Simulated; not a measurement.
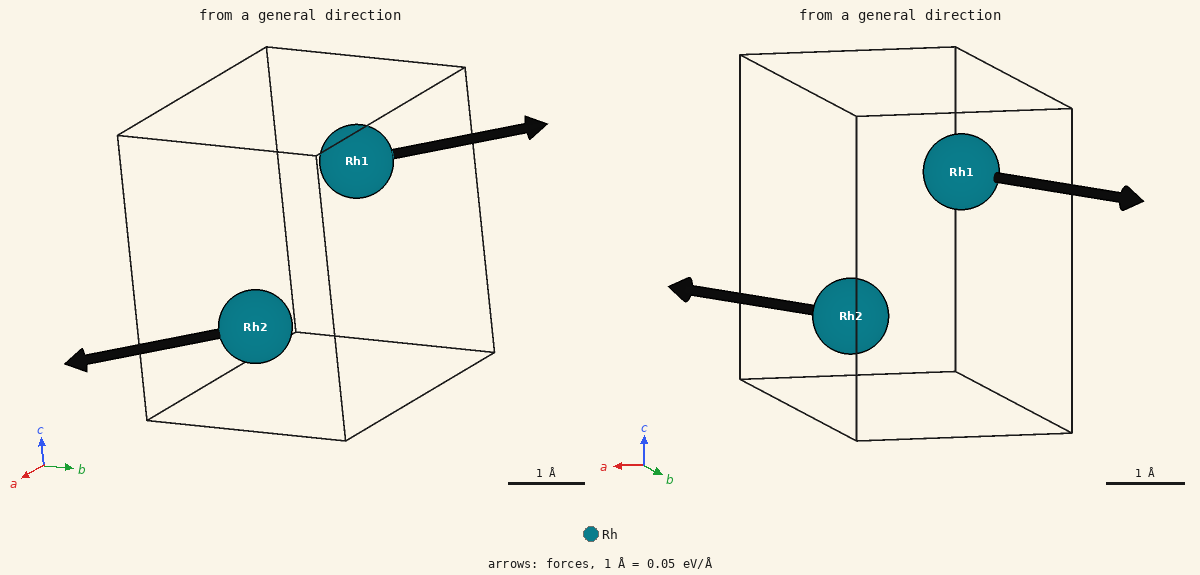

The image is a spheres-only drawing of a crystal, viewed from two general directions. The cell (the run's own, in a reduced setting) is outlined; an atom on or near a face, edge or corner is repeated at each equivalent position. The arrows are the computed forces on the atoms.

System: Rh. Electronic-structure method: unnamed code, DFT r2SCAN, scalar-relativistic, plane waves, PAW. Parameters: E_cut = 500 eV, k-points about 0.15 Å⁻¹ apart, Gaussian smearing of 0.15 eV, no spin polarisation.

Q: Could this be the end point of a relaxation?

A: No. The atoms still feel forces of up to about 0.11 eV/Å, above a usual threshold of 0.01 to 0.03 eV/Å.

Q: Identify the atom with the maximum force.

A: Rh1 and Rh2, about 0.11 eV/Å.

It derives from a structure listed in the Materials Project. The cell was then strained or its atoms displaced on purpose. A calculation with the program used it as input.

Time and hardware: the r2SCAN single point behind this (2 atoms in its input) took 42 s (wall time) on one thread of Arm Neoverse V2, with a peak memory of 0.72 GiB. The host was shared, and the program was a development build.
